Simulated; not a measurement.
The calculation's input:

```
crystal:
  lattice:
    - [2.132, 1.2309107739, 10.1526666667]
    - [-2.132, 1.2309107739, 10.1526666667]
    - [0.0, -2.4618215478, 10.1526666667]
  atoms:
    - { symbol: Te, position: [0.0, 0.0, 0.0] }
    - { symbol: Te, position: [0.2128, 0.2128, 0.2128] }
    - { symbol: Te, position: [0.7872, 0.7872, 0.7872] }
    - { symbol: Sb, position: [0.6012, 0.6012, 0.6012] }
    - { symbol: Sb, position: [0.3988, 0.3988, 0.3988] }
hamiltonian:
  xc: blyp
  pseudopotentials: { kind: paw }
  dispersion: d3bj
kpoints:
  mp_grid: { grid: [7, 7, 7] }
scf:
  occupations: { method: fermi_dirac, width: 0.05 }
output:
  forces: true
  stress: true
  write_density: true
  write_potential: true
  elf: true
  volumetric_format: npy
relax:
  f_tol: 0.01
  max_steps: 40
  cell: { stress_tol: 0.05 }
```

Run with:

```sh
dft run input.yaml --threads 2 --pin off --max-ram 5120MiB --backend cpu --events-out ev --progress --plain --runs-dir out
```

Below, planes, directions and counts refer to the conventional cell (a = 4.30 Å, b = 4.30 Å, c = 29.84 Å, α = 90.00°, β = 90.00°, γ = 120.00°).

The fields are those of the relaxed geometry.

Space group R-3m.

The calculation used an electronic-structure code Kohn-Sham DFT of a periodic cell, BLYP with D3(BJ), built-in PAW.

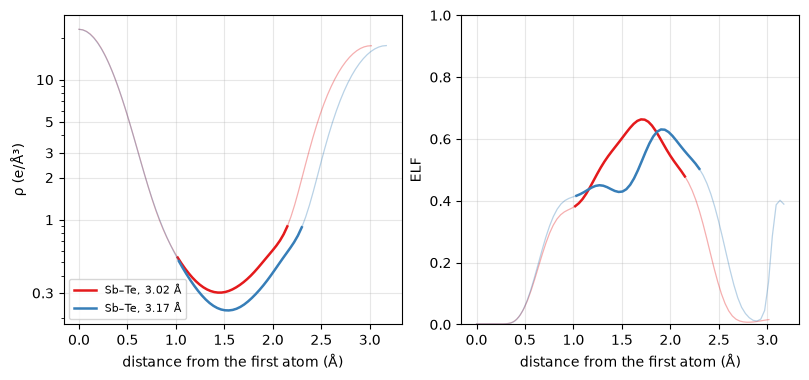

Sb2Te3. Valence pseudo-density and ELF along straight lines between neighbouring atoms. Thin, pale parts lie inside the atomic spheres.

The density is the valence pseudo-density of a PAW calculation; it isn't the true density close to the nuclei.

Q: What can be read from the curves?

A: Sb–Te (3.02 Å): ρ at the midpoint is about 0.31 e/Å³; the ELF peaks at about 0.65 in the valence shell of Te, 1.3 Å from its nucleus, and is about 0.60 at the midpoint.
Sb–Te (3.17 Å): ρ at the midpoint is about 0.23 e/Å³; the ELF peaks at about 0.65 in the valence shell of Te, 1.3 Å from its nucleus, and is about 0.45 at the midpoint.

Time and hardware: the BLYP+D3(BJ) cell relaxation behind this (5 atoms in its input) took 51 s of wall time on 2 threads of Arm Neoverse V1, with a peak memory of 0.6 GiB. The host was shared, and the program was a development build.
